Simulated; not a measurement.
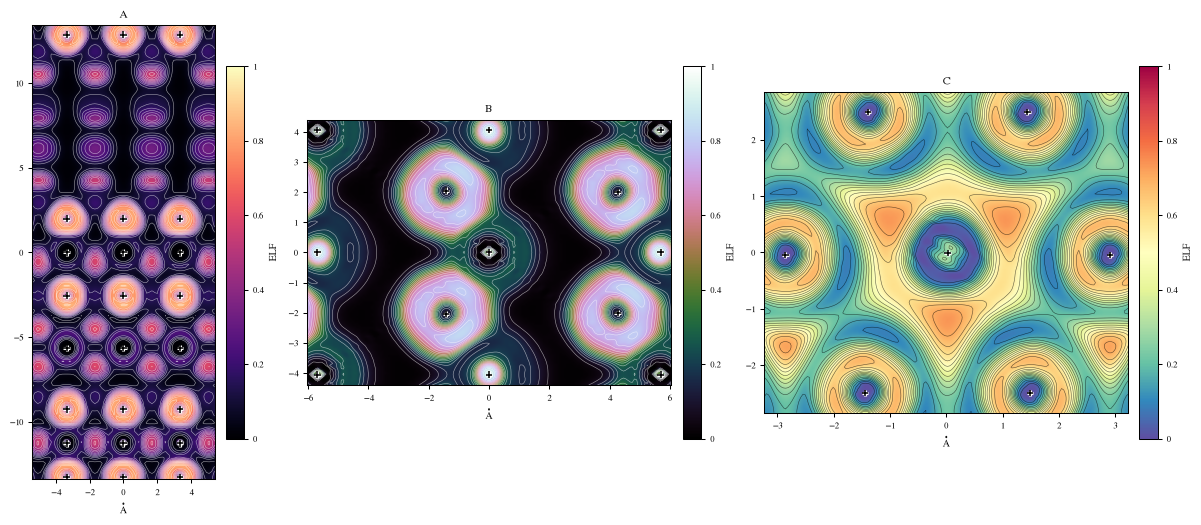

The electron localisation function of 3 systems, each on a plane through atoms (crosses mark nuclei in the plane).

Computed with an electronic-structure code, DFT PBE, scalar-relativistic, plane waves, PAW.

System 1: GaCuSe$_{2}$, the (110) plane of the conventional cell. Space group I-42d; changed on purpose from its base cell (volume × 1.03, shape and atoms relaxed); computed without spin polarisation.

```
Ga Cu Se
1.0
     5.72724    0.00000    0.00000
     0.00000    5.72724    0.00000
     0.00000    0.00000   11.37685
Ga Cu Se
4 4 8
Cartesian
  0.0000 0.0000 5.6884
  2.8636 2.8636 0.0000
  2.8636 0.0000 2.8442
  0.0000 2.8636 8.5326
  0.0000 0.0000 0.0000
  2.8636 2.8636 5.6884
  0.0000 2.8636 2.8442
  2.8636 0.0000 8.5326
  1.3987 1.4318 1.4221
  4.2623 4.2954 7.1105
  4.2954 1.4649 4.2663
  1.4318 4.3285 9.9547
  1.4649 1.4318 7.1105
  4.3285 4.2954 1.4221
  1.4318 4.2623 4.2663
  4.2954 1.3987 9.9547
```

System 2: ZnInGaO$_{4}$, the (100) plane of the conventional cell. Space group R3m; a cell that goes back to a database of computed crystals (as listed there, or changed since), not necessarily the ambient phase.

```
Zn In Ga O
1.0
     3.35619    0.00000    0.00000
    -1.67809    2.90654    0.00000
     0.00000    0.00000   26.11104
Zn In Ga O
3 3 3 12
Direct
  0.00000 0.00000 0.21881
  0.66667 0.33333 0.55214
  0.33333 0.66667 0.88547
  0.00000 0.00000 0.00308
  0.66667 0.33333 0.33641
  0.33333 0.66667 0.66974
  0.66667 0.33333 0.12039
  0.33333 0.66667 0.45372
  0.00000 0.00000 0.78705
  0.00000 0.00000 0.29527
  0.66667 0.33333 0.62860
  0.33333 0.66667 0.96194
  0.66667 0.33333 0.04457
  0.33333 0.66667 0.37790
  0.00000 0.00000 0.71123
  0.00000 0.00000 0.12104
  0.66667 0.33333 0.45437
  0.33333 0.66667 0.78770
  0.66667 0.33333 0.19686
  0.33333 0.66667 0.53019
  0.00000 0.00000 0.86353
```

System 3: Ti$_{3}$Al, the (001) plane of the conventional cell. Space group P6₃/mmc; computed without spin polarisation.

```yaml
crystal:
  lattice:
    - [5.76504, 0.00000, 0.00000]
    - [-2.88252, 4.99267, 0.00000]
    - [0.00000, 0.00000, 4.65743]
  atoms:
    - { symbol: Ti, position: [0.83047, 0.16953, 0.25000] }
    - { symbol: Ti, position: [0.66094, 0.83047, 0.75000] }
    - { symbol: Ti, position: [0.83047, 0.66094, 0.25000] }
    - { symbol: Ti, position: [0.16953, 0.83047, 0.75000] }
    - { symbol: Ti, position: [0.33906, 0.16953, 0.25000] }
    - { symbol: Ti, position: [0.16953, 0.33906, 0.75000] }
    - { symbol: Al, position: [0.33333, 0.66667, 0.25000] }
    - { symbol: Al, position: [0.66667, 0.33333, 0.75000] }
```

Which map belongs to which system?

Panel A is system 2, ZnInGaO$_{4}$: the plane holds Zn, In, Ga and O. Zn–O (2.00 Å): the ELF peaks at about 0.85 in the valence shell of O, 0.6 Å from its nucleus, and is about 0.25 at the midpoint; no localised pair shows between them. Panel B is system 1, GaCuSe$_{2}$: the plane holds Ga, Cu and Se. Cu–Se (2.46 Å): the ELF is about 0.50 at the midpoint. Panel C is system 3, Ti$_{3}$Al: the plane holds Ti and Al. Ti–Ti (2.83 Å): the ELF is about 0.25 at the midpoint (no shared electron pair shows on this line).

Wall time of the runs: PBE cell relaxation (2 runs, 7 to 8 atoms), 27 to 41 s each on 2 to 4 threads; PBE fixed-volume relaxation (8 atoms), 73 s on 4 threads. They ran on various AMD EPYC and Intel Xeon processors. Launch command of the longest: `dft run input.yaml --threads 4 --pin off --max-ram 10240MiB --backend cpu --events-out ev --progress --plain --runs-dir out`. The times give a sense of scale, and aren't a controlled comparison. The hosts were shared with other jobs. The program was a development build.
